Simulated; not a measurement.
## What a change does: single-point calculation on MgAu

System: MgAu (Pm-3m, 2 atoms in the cell).
Method of run A: DFT PBEsol, scalar-relativistic, plane waves, PAW, no spin polarisation.

The structure derives from an entry of the Crystallography Open Database. Text and figures count atoms from 1; the logs count them from 0 in places.

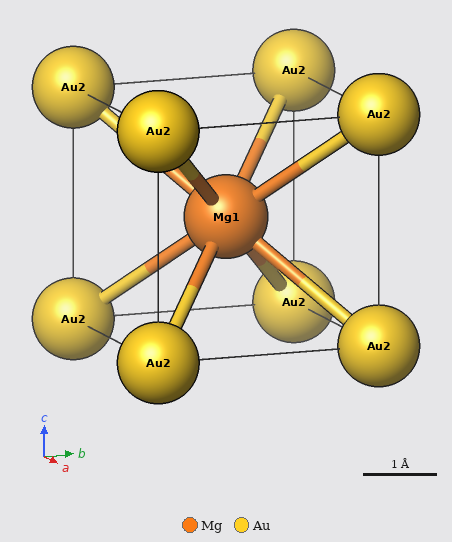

The input geometry (ball-and-stick view of the cell of the calculation, seen slightly off an axis; atoms are numbered from 1 in the order of the input). An atom can appear more than once, as a periodic image.

**Input file, run A**
```yaml
crystal:
  lattice:
    - [3.259, 0.0, 0.0]
    - [0.0, 3.259, 0.0]
    - [0.0, 0.0, 3.259]
  atoms:
    - { symbol: Mg, position: [0.5, 0.5, 0.5] }
    - { symbol: Au, position: [0.0, 0.0, 0.0] }
basis:
  ecutwfc: 420
kpoints:
  mp_grid: { grid: [16, 16, 16] }
hamiltonian:
  xc: pbesol
scf:
  occupations: { method: gaussian, width: 0.15 }
output:
  forces: true
  stress: true
  eigenvalues: true
```

Launched with:
```bash
dft run input.yaml --threads 1 --pin off --max-ram 2560MiB --backend cpu --events-out ev --progress --plain --runs-dir out
```

Hardware: 1 thread of Arm Neoverse V1, 24 GiB of memory available, shared host.

**Output, shortened to warnings, some set-up lines, iterations and results (run A)**
```
Basis set: ecut = 420 eV, 691 PW (Γ), exchange–correlation on 48×48×48 points (8 copies of the dense FFT grid, shifted against one another)
Symmetry: 48 space group operations
k-points: 165 of 4096
Initial density: superposition of atomic densities (neutral atoms: chi_scale 0, normalization atom), corrected by the library's trained network
[...]
SCF iter   1: F=—  HF=-14920.347169 eV  |F-HF|=—  |Δ(HF+E_count)|=         —  Δρ=3.65e-3  dr2=3.36e-3  ethr=1.77e-3  ⟨swp⟩=4.9  Hψ=12843  notcnv=0
SCF iter   2: F=—  HF=-14920.346855 eV  |F-HF|=—  |Δ(HF+E_count)|=   3.13e-4  Δρ=1.54e-3  dr2=5.99e-4  ethr=1.16e-5  ⟨swp⟩=2.8  Hψ=6546  notcnv=0
SCF iter   3: F=—  HF=-14920.346608 eV  |F-HF|=—  |Δ(HF+E_count)|=   2.48e-4  Δρ=4.46e-4  dr2=6.52e-5  ethr=2.07e-6  ⟨swp⟩=2.1  Hψ=4637  notcnv=0
SCF iter   4: F=—  HF=-14920.346561 eV  |F-HF|=—  |Δ(HF+E_count)|=   4.64e-5  Δρ=2.50e-4  dr2=2.70e-5  ethr=2.25e-7  ⟨swp⟩=2.0  Hψ=4148  notcnv=0
SCF iter   5: F=—  HF=-14920.346555 eV  |F-HF|=—  |Δ(HF+E_count)|=   6.32e-6  Δρ=8.12e-5  dr2=2.68e-6  ethr=9.30e-8  ⟨swp⟩=2.4  Hψ=4012  notcnv=0
SCF iter   6: F=-14920.346554 eV  HF=-14920.346554 eV  |F-HF|=2.65e-8  |Δ(HF+E_count)|=   5.90e-7  Δρ=8.89e-6  dr2=3.33e-8  ethr=3.45e-10  ⟨swp⟩=4.7  Hψ=13606  notcnv=0
SCF 1 converged in 6 iterations: F = -14920.346554 eV  dr2 = 3.33e-8
SCF converged after 6 iterations
Free energy (F): -14920.346554 eV
Harris-Foulkes:  -14920.346554 eV  (|F-HF|=2.65e-8)
Internal energy: -14920.340176 eV  (E = F + TS)
E sigma→0 (E₀):  -14920.343365 eV
Entropy (-TS):   -0.006379 eV (-3.189 meV/atom)
Fermi energy:    14.194322 eV
--- Per-component energies (eV) ---
  E_band       = -609.116151
  E_kinetic    = 681.889743
  E_local      = -3457.336622  (includes V_loc(G=0)·N_el)
  E_nonlocal   = 171.124479
  E_hartree    = 1349.059940
  E_xc         = -256.730285
  E_vxc        = -313.738759  (∫ρ·V_xc dr)
  E_paw        = -9845.854689  (= ΣΔE_a)
  E_vpaw       = -389.167255  (= ΣTr[D̂ρ^β])
  E_aug_tail   = 0.001369  (compensation charges beyond the density's cutoff)
  E_ewald      = -3562.862453
  E_core_change = 0.368341  (= ΣΔE_core)
  E_smearing   = -0.006379  (= −TS)
  E_closure    = -0.000000  (closes the sum)
  Σ components = -14920.346554   (vs F -14920.346554, Δ=0.00e0)
--- Forces (eV/Å), atoms counted from 1 ---
  atom   1  Mg     0.00000000     0.00000000    -0.00000000
  atom   2  Au    -0.00000000     0.00000000     0.00000000
  max |Σ_I F_I| component: 4.77e-29 eV/Å
--- Stress (GPa, compression-positive) ---
       -0.097198       0.000000       0.000000
        0.000000      -0.097198       0.000000
        0.000000       0.000000      -0.097198
  P = ⅓ Tr σ = -0.0972 GPa (-0.972 kbar)
```

For run B the input was changed thus:
```diff
-  mp_grid: { grid: [16, 16, 16] }
+  mp_grid: { grid: [14, 14, 14] }
+  write_density: true
+  write_potential: true
+  elf: true
+  volumetric_format: npy
```

Predict how the results change.

The free energy of run B is 1.7 meV per atom lower, which measures how much it depends on this numerical setting. The number of SCF iterations is the same. The irreducible k-points go from 165 to 120.

**Output, shortened to warnings, some set-up lines, iterations and results (run B)**
```
Basis set: ecut = 420 eV, 691 PW (Γ), exchange–correlation on 48×48×48 points (8 copies of the dense FFT grid, shifted against one another)
Symmetry: 48 space group operations
k-points: 120 of 2744
Initial density: superposition of atomic densities (neutral atoms: chi_scale 0, normalization atom), corrected by the library's trained network
[...]
SCF iter   1: F=—  HF=-14920.350519 eV  |F-HF|=—  |Δ(HF+E_count)|=         —  Δρ=3.66e-3  dr2=3.26e-3  ethr=1.77e-3  ⟨swp⟩=4.9  Hψ=9349  notcnv=0
SCF iter   2: F=—  HF=-14920.350197 eV  |F-HF|=—  |Δ(HF+E_count)|=   3.22e-4  Δρ=1.57e-3  dr2=6.16e-4  ethr=1.12e-5  ⟨swp⟩=2.8  Hψ=4694  notcnv=0
SCF iter   3: F=—  HF=-14920.349944 eV  |F-HF|=—  |Δ(HF+E_count)|=   2.54e-4  Δρ=4.81e-4  dr2=7.71e-5  ethr=2.12e-6  ⟨swp⟩=2.0  Hψ=3415  notcnv=0
SCF iter   4: F=—  HF=-14920.349898 eV  |F-HF|=—  |Δ(HF+E_count)|=   4.57e-5  Δρ=2.53e-4  dr2=2.76e-5  ethr=2.66e-7  ⟨swp⟩=2.0  Hψ=3002  notcnv=0
SCF iter   5: F=—  HF=-14920.349892 eV  |F-HF|=—  |Δ(HF+E_count)|=   6.20e-6  Δρ=9.37e-5  dr2=3.66e-6  ethr=9.52e-8  ⟨swp⟩=2.1  Hψ=2885  notcnv=0
SCF iter   6: F=-14920.349891 eV  HF=-14920.349891 eV  |F-HF|=6.23e-8  |Δ(HF+E_count)|=   8.40e-7  Δρ=1.33e-5  dr2=7.55e-8  ethr=3.45e-10  ⟨swp⟩=7.8  Hψ=14312  notcnv=0
SCF 1 converged in 6 iterations: F = -14920.349891 eV  dr2 = 7.55e-8
SCF converged after 6 iterations
Free energy (F): -14920.349891 eV
Harris-Foulkes:  -14920.349891 eV  (|F-HF|=6.23e-8)
Internal energy: -14920.343696 eV  (E = F + TS)
E sigma→0 (E₀):  -14920.346794 eV
Entropy (-TS):   -0.006195 eV (-3.098 meV/atom)
Fermi energy:    14.222364 eV
--- Per-component energies (eV) ---
  E_band       = -609.100812
  E_kinetic    = 681.917358
  E_local      = -3457.382303  (includes V_loc(G=0)·N_el)
  E_nonlocal   = 171.117035
  E_hartree    = 1349.101880
  E_xc         = -256.743426
  E_vxc        = -313.755984  (∫ρ·V_xc dr)
  E_paw        = -9845.861498  (= ΣΔE_a)
  E_vpaw       = -389.188219  (= ΣTr[D̂ρ^β])
  E_aug_tail   = 0.001369  (compensation charges beyond the density's cutoff)
  E_ewald      = -3562.862453
  E_core_change = 0.368341  (= ΣΔE_core)
  E_smearing   = -0.006195  (= −TS)
  E_closure    = -0.000000  (closes the sum)
  Σ components = -14920.349891   (vs F -14920.349891, Δ=0.00e0)
--- Forces (eV/Å), atoms counted from 1 ---
  atom   1  Mg    -0.00000000    -0.00000000     0.00000000
  atom   2  Au    -0.00000000     0.00000000    -0.00000000
  max |Σ_I F_I| component: 3.94e-30 eV/Å
--- Stress (GPa, compression-positive) ---
       -0.050069      -0.000000      -0.000000
        0.000000      -0.050069       0.000000
        0.000000       0.000000      -0.050069
  P = ⅓ Tr σ = -0.0501 GPa (-0.501 kbar)
```

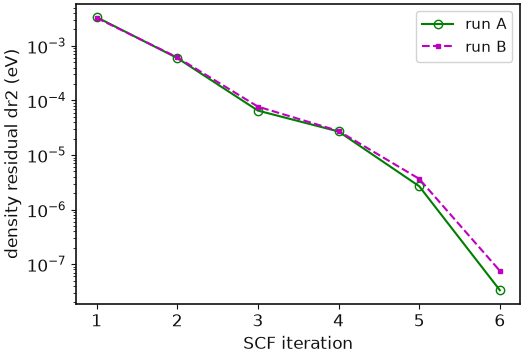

Convergence of the two runs: density residual dr2 against the SCF iteration. Run A takes 6 iterations in all, and run B takes 6.

**The two runs side by side**

| quantity | run A | run B |
| --- | --- | --- |
| outcome | converged | converged |
| free energy per atom (eV) | −7460.1733 | −7460.1749 |
| energy per atom, smearing taken to zero (eV) | −7460.1717 | −7460.1734 |
| gap on the mesh (eV) | 0.00 | 0.00 |
| pressure (GPa) | −0.10 | −0.05 |
| largest force (eV/Å) | 0.000 | 0.000 |
| SCF iterations | 6 | 6 |
| irreducible k-points | 165 | 120 |
| plane waves at Γ | 691 | 691 |
| wall time (shared host) | 5.3 s | 5.5 s |

For both runs: Spin–orbit coupling is left out, which matters for Au.
